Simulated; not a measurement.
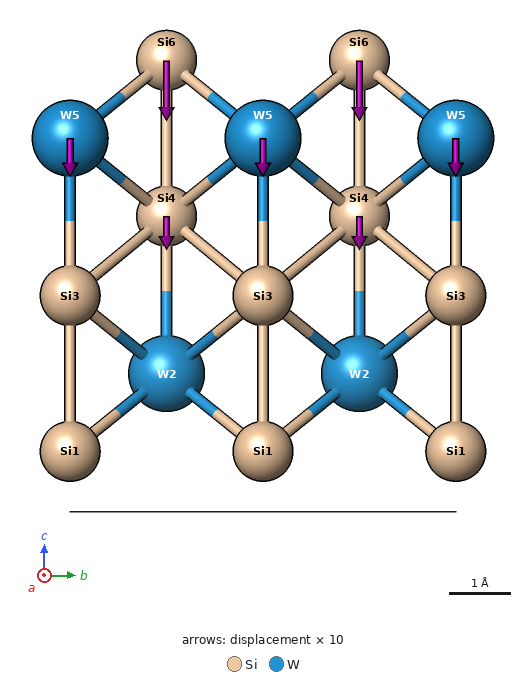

This is a constrained relaxation of a slab of composition Si₂W (cut from the I4/mmm phase). The starting structure is drawn; purple arrows show the displacements, 10 times their true length.

Style: ball-and-stick. Shown: the 2 × 2 repeat of the cell, outlined in the plane, without the vacuum, along the a axis.

Case: clean slab, lower half held. The slab is the (0 0 1) face of Si2W. 3 atoms are held fixed.

These are results of DFT PBEsol, scalar-relativistic, plane waves, PAW, not measurements.

Input file:
```yaml
crystal:
  lattice:
    - [3.2024995638, 0.0, 0.0]
    - [0.0, 3.2024995638, 0.0]
    - [0.0, 0.0, 23.4948902232]
  atoms:
    - { symbol: Si, position: [0.0, 0.0, 0.3617807923] }
    - { symbol: W, position: [0.5, 0.5, 0.4168358263] }
    - { symbol: Si, position: [0.0, 0.0, 0.4718908604] }
    - { symbol: Si, position: [0.5, 0.5, 0.5281091396] }
    - { symbol: W, position: [0.0, 0.0, 0.5831641737] }
    - { symbol: Si, position: [0.5, 0.5, 0.6382192077] }
basis:
  ecutwfc: 420
kpoints:
  mp_grid: { grid: [9, 9, 1] }
hamiltonian:
  xc: pbesol
scf:
  occupations: { method: gaussian, width: 0.1 }
output:
  forces: true
  eigenvalues: true
  write_density: true
  write_potential: true
  elf: true
  volumetric_format: npy
relax:
  adjacent_minimum: "off"
  f_tol: 0.03
  max_steps: 70
  constraints: [{ sites: [0, 1, 2] }]
efield:
  axis: 3
  dipole_correction: true
  ramp_width: 0.04
```

Launched with:
```bash
dft run input.yaml --threads 2 --pin off --max-ram 5120MiB --backend cpu --events-out ev --progress --plain --runs-dir out
```

Question: What happened in the run?

Answer: Over 3 geometry steps the energy falls by 26.2 meV per cell of the calculation. Largest force component left free by the constraints: 0.36 eV/Å at the start, 0.0041 eV/Å at the end. The atom that moves furthest is Si6 (0.10 Å along the normal (−c)). By element the largest moves are Si 0.10 Å, W 0.07 Å. The lattice vectors keep their values. Among the contacts that change: Si3–W5 2.614 → 2.549 Å, W2–Si4 2.614 → 2.557 Å, Si4–Si6 2.587 → 2.543 Å, Si3–Si4 2.622 → 2.593 Å.
